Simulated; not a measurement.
# Fe$_{3}$Si: band-structure calculation (part 2 of 2)

Continued. System: Fe$_{3}$Si (4 atoms in the cell). Method: DFT PBEsol, scalar-relativistic, plane waves, PAW, spin-polarised; cutoff 420 eV, 14×14×14 k-mesh, Gaussian smearing of 0.1 eV, collinear spins. The structure derives from an entry of the Crystallography Open Database.

Geometry of the input (Å; fractional positions):
```
0.0000  2.8010  2.8010
2.8010  0.0000  2.8010
2.8010  2.8010  0.0000
Fe 0.5000  0.5000  0.5000
Fe 0.2500  0.2500  0.2500
Fe 0.7500  0.7500  0.7500
Si 0.0000  0.0000  0.0000
```

Output, continued:
```
  k-point 1 ↑: bands = ["-70.2608", "-69.0323", "-69.0154", "-36.4547", "-36.4547", "-36.4544", "-35.2714", "-35.2714", "-35.2707", "-35.1981", "-35.1969", "-35.1969", "6.5146", "13.3700", "13.3700", "13.6329", "13.8492", "13.8492", "14.7760", "14.7876", "14.7876", "16.8678", "16.8678", "17.3309", "17.3617", "17.3617", "17.8433", "17.8433", "21.4870", "22.2525", "22.2525", "22.3897", "23.5137", "23.5909", "23.5909", "26.9043"]
  k-point 2 ↑: bands = ["-70.2605", "-69.0318", "-69.0161", "-36.4555", "-36.4555", "-36.4545", "-35.2683", "-35.2683", "-35.2657", "-35.2037", "-35.1992", "-35.1992", "6.7280", "13.2653", "13.2653", "13.4117", "14.1050", "14.1050", "14.7080", "14.7787", "14.7787", "16.8397", "16.8397", "17.1269", "17.2218", "17.2218", "17.8301", "17.8301", "20.8688", "22.0956", "22.0956", "22.1972", "23.6802", "23.6802", "23.9398", "26.6769"]
  k-point 103 ↓: bands = ["-67.5020", "-67.5004", "-67.3105", "-33.9048", "-33.8420", "-33.8040", "-33.8036", "-33.7110", "-33.7093", "-33.5112", "-33.4910", "-33.4653", "9.4938", "12.3903", "12.8947", "13.7039", "15.2437", "16.1586", "16.2063", "16.4496", "16.9725", "17.1092", "17.3645", "17.9644", "18.8597", "18.8968", "18.9738", "19.0970", "19.6848", "19.7445", "19.7637", "24.5835", "25.6650", "26.0902", "26.8090", "30.4780"]
--- Löwdin populations: 4 sites ---
  site symbol       q [e]    m [muB]
     0     Fe     15.5169     2.5796
     1     Fe     15.7429     1.3360
     2     Fe     15.7429     1.3360
     3     Si      4.3753    -0.1487
  spilling = 0.011963 (of n_electrons = 52.000000)
--- Bader charges: 4 sites ---
  site symbol  charge [e]  shift [e]    m [muB]
     0     Fe      0.2315     0.0002     2.5408
     1     Fe     -0.1626     0.0002     1.2855
     2     Fe     -0.1626     0.0002     1.2855
     3     Si      0.0938     0.0006    -0.1170
  estimated error of the sums over rays = 6.8e-4 e
```

File bader_charges.tsv:
```
# site	symbol	x_ang	y_ang	z_ang	partial_charge_e	electrons	volume_ang3	relative_density_drop	shared_charge_e	partial_wave_shift_e	spin_moment_mub
# quadrature_error_electrons = 6.8e-4
0	Fe	2.8010	2.8010	2.8010	0.23148	25.76852	10.21	-	0.23148	0.00024	2.54077
1	Fe	1.4005	1.4005	1.4005	-0.16262	26.16262	11.03	-	-0.16262	0.00019	1.28554
2	Fe	4.2014	4.2014	4.2014	-0.16263	26.16263	11.03	-	-0.16263	0.00019	1.28554
3	Si	0.0000	0.0000	0.0000	0.09377	13.90623	11.68	-	0.09377	0.00062	-0.11697
```

File populations.tsv:
```
# site	symbol	l	j	q_up	q_dn
# orbitals = lowdin
# n_electrons = 52.000000
# spilling = 0.011963
0	Fe	0_3S	-	0.990023	0.990567
0	Fe	0_4S	-	0.366423	0.377194
0	Fe	1_3P	-	2.997454	2.997333
0	Fe	2_3D	-	4.694355	2.103516
1	Fe	0_3S	-	0.988024	0.988465
1	Fe	0_4S	-	0.296376	0.314511
1	Fe	1_3P	-	2.996758	2.996848
1	Fe	2_3D	-	4.258298	2.903606
2	Fe	0_3S	-	0.988024	0.988465
2	Fe	0_4S	-	0.296376	0.314511
2	Fe	1_3P	-	2.996758	2.996848
2	Fe	2_3D	-	4.258298	2.903606
3	Si	0_3S	-	0.656238	0.653662
3	Si	1_3P	-	1.457058	1.608331
```

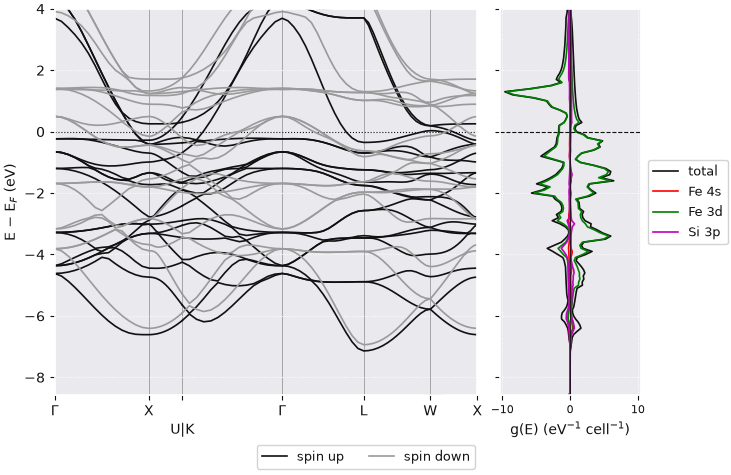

*Band structure along Γ–X–U|K–Γ–L–W–X and density of states (projected on Löwdin-orthogonalised atomic shells), with energies from the Fermi level.*

Bands cross the Fermi level: a metal at this level of theory.

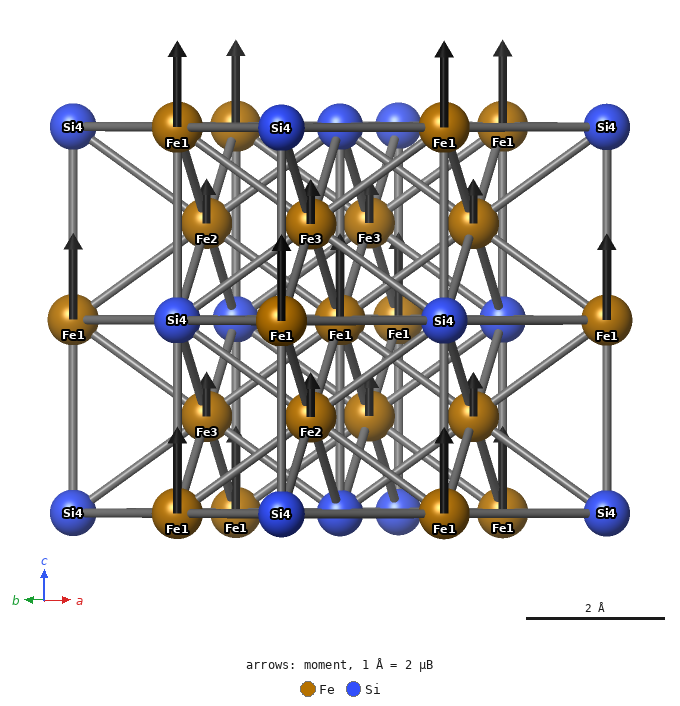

*Magnetic moments of the sites as black arrows (ball-and-stick view of the cell 4 times as large as that of the calculation, set on its symmetry axes, seen at an oblique angle; atoms are numbered from 1 in the order of the input); small moments hardly show. The run is collinear, so the axis drawn is arbitrary.*

Site moments: Fe1 (2.52 μB); Fe2, Fe3 (1.30 μB); Si4 (−0.06 μB). They are counted near the atoms and needn't add up to the moment of the cell.

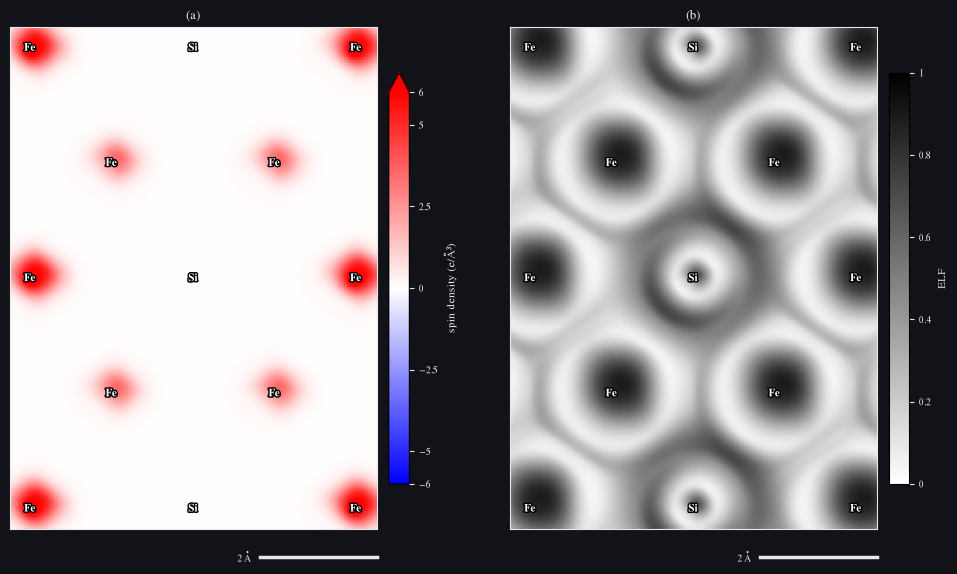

*(a) spin density (up minus down); (b) ELF on the (101) plane of the conventional cell.*

The section cuts through Fe and Si sites. Fe–Fe (2.43 Å): the ELF is about 0.30 at the midpoint (no shared electron pair). Fe–Si (2.43 Å): the ELF is about 0.40 at the midpoint. Fe–Si (2.80 Å): the ELF is about 0.35 at the midpoint. The strong features right at Fe lie inside the PAW spheres (semicore, d or f shells) and say nothing about bonding. The cell of the calculation (4 atoms) carries 5.0 μB net. The fields are those of the smooth PAW valence density.

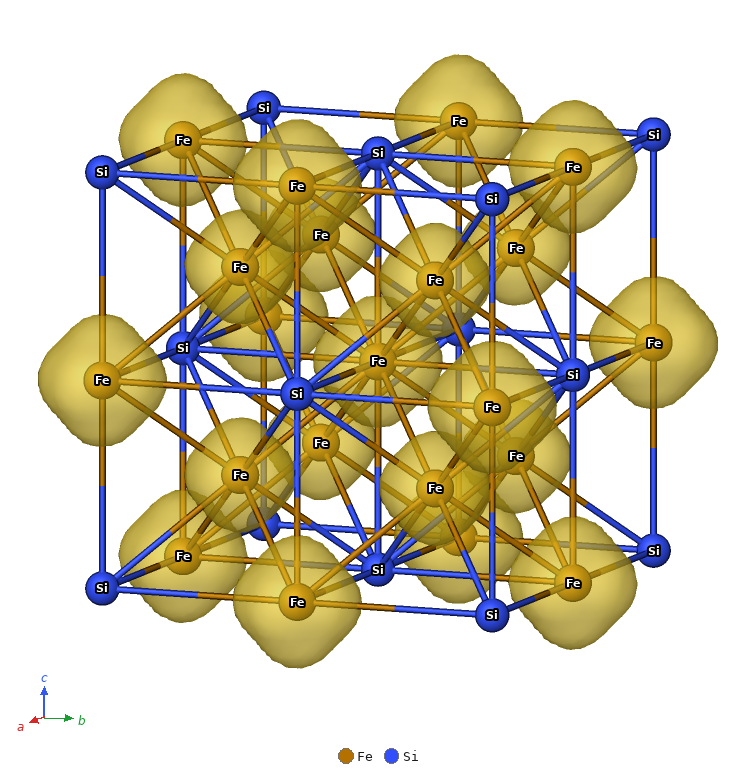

*Isosurface of the spin density (up minus down) at +0.2 e/Å³ (yellow), seen slightly off an axis. Sticks mark near contacts. The outline is the cell set on symmetry axes.*

The cell of the calculation (4 atoms) carries 5.0 μB net.

Key numbers:

```csv
quantity,value
outcome,converged
space group (tolerance 0.01 Å),Fm-3m (225)
electrons treated,52
free energy,−13969.5442 eV
Fermi energy,18.075 eV
gap on the k-point mesh,none (metallic)
net moment of the cell,4.99 μB
integrated absolute moment,5.38 μB
pressure,−8.50 GPa
largest force (length of the vector),under 0.001 eV/Å
wall time,1.8 min
peak memory,0.61 GiB
```

Remarks:

The cell is under a tension of 8.5 GPa at this level, so it is not at its volume of zero pressure.

Hardware: one thread of Arm Neoverse V2. The host was shared with other jobs. The program was a development build.
